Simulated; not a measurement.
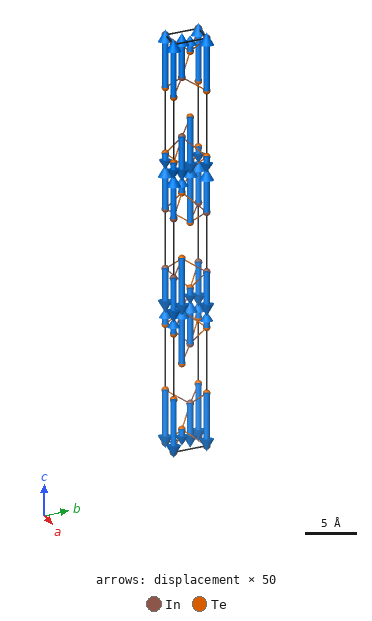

A relaxation of solid In$_{3}$Te$_{4}$ (set up in R-3m). The starting structure is drawn; blue arrows show the displacements (the part carried along by the change of the cell is left out), magnified 50 times.

Style: ball-and-stick. Shown: the conventional cell (3 times the calculation's cell), slightly off an axis. Lengths and directions refer to the drawn axes.

The calculation used DFT PBE, scalar-relativistic, plane waves, PAW.

The input:
```yaml
crystal:
  lattice:
    - [2.1702879, 1.2530163, 13.84642601]
    - [-2.1702879, 1.2530163, 13.84642601]
    - [0.0, -2.50603261, 13.84642601]
  atoms:
    - { symbol: In, position: [0.0, 0.0, 0.0] }
    - { symbol: In, position: [0.426633, 0.426633, 0.426633] }
    - { symbol: In, position: [0.573367, 0.573367, 0.573367] }
    - { symbol: Te, position: [0.128768, 0.128768, 0.128768] }
    - { symbol: Te, position: [0.871232, 0.871232, 0.871232] }
    - { symbol: Te, position: [0.29060701, 0.29060701, 0.29060701] }
    - { symbol: Te, position: [0.70939299, 0.70939299, 0.70939299] }
basis:
  ecutwfc: 420
kpoints:
  mp_grid: { grid: [12, 12, 12] }
hamiltonian:
  xc: pbe
scf:
  occupations: { method: gaussian, width: 0.1 }
output:
  forces: true
  stress: true
  eigenvalues: true
  write_density: true
  write_potential: true
  elf: true
  volumetric_format: npy
relax:
  adjacent_minimum: "off"
  f_tol: 0.01
  max_steps: 80
  cell: { stress_tol: 0.05 }
```

Command:
```bash
dft run input.yaml --threads 4 --pin off --max-ram 8192MiB --backend cpu --events-out ev --progress --plain --runs-dir out
```

> What did the optimiser do to the structure, and how much energy did it gain?

The energy falls by 1.2 meV per atom in 3 accepted moves (5 points after the start). Largest force component: 0.057 eV/Å at the start, 0.0032 eV/Å at the end. The pressure goes from −0.07 to −0.01 GPa. The line search rejected the trial step at point 1 of the run, counted from 0. At 1 point the geometry stayed and the basis and grid were re-selected for the new cell (energy shift of 0.1 meV per atom at most each time). The largest moves relative to the cell, 0.12 Å, are those of Te4 and Te5. Te4 goes along −c. By element the largest moves are Te 0.12 Å, In 0.09 Å. The drawn cell changes as follows: a = b 4.341 → 4.340 Å (0.0 %), c 41.539 → 42.200 Å (+1.6 %); the volume changes by +1.6 %. Some distances before and after: In2–Te7 3.270 → 3.254 Å. The space group stays R-3m (No. 166). The run took 4.8 min on 4 threads of Arm Neoverse V2, on a shared host, peak memory 2 GiB.
